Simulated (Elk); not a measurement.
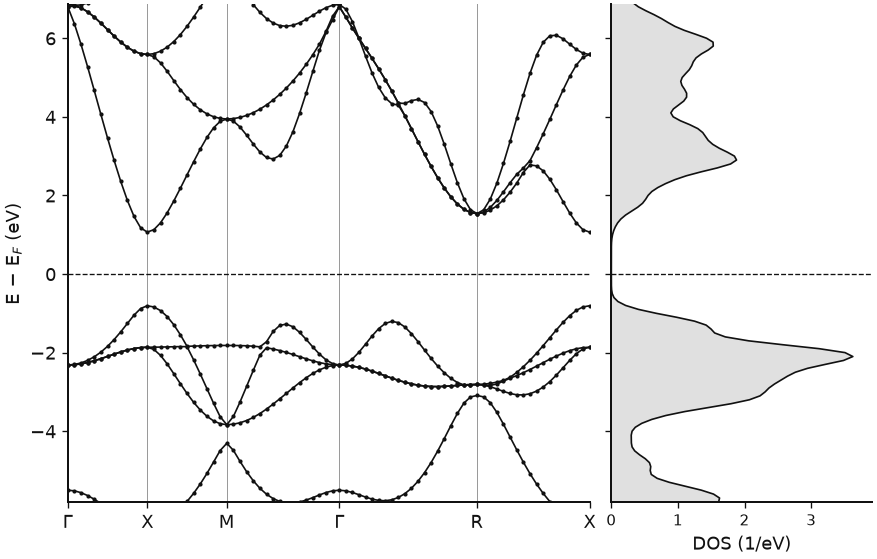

Band structure and density of states. Energies are counted from the Fermi level. The DOS curve is built from the levels of the k mesh with Gaussians 0.55 eV wide, which also blur the band edges; ripples of that width can come from the mesh.

What lattice type does the k path imply?

A simple cubic lattice: the path Γ–X–M–Γ–R–X runs through the special points of its Brillouin zone.

System: CsCl-type TlCl, space group Pm-3m (No. 221), 2 atoms in the cell; cubic a = 3.834 Å.

Elk 11.2.3 (patched build); LDA, all-electron APW+lo, no spin polarisation, no spin-orbit coupling, 7×7×7 k mesh.

Is there a gap? Give its size, its kind and where the band edges lie.

The bands leave a gap. The gap along this path is 1.87 eV and direct: both edges lie at X.

What are the direct gaps at X, R and M?

The direct gaps are 1.87 eV at X, 4.35 eV at R and 5.76 eV at M.

How many bands meet at the valence-band top?

The top valence level at X is a single band, not degenerate (spin aside).

Where is the tallest peak of the filled states in the window?

Within the window shown, the tallest peak of the filled states lies 1.3 eV under the valence-band top, at about 3.6 states per eV and cell.

Spin-orbit coupling is left out, which matters for Tl.

Run time: the LDA band structure behind this (2 atoms in its input) took 12 s (wall time) on 4 threads of Intel Xeon Platinum 8259CL (Skylake/Cascade Lake). The command was `OMP_NUM_THREADS=4 elk`. The host was shared with other jobs, which can slow a run.
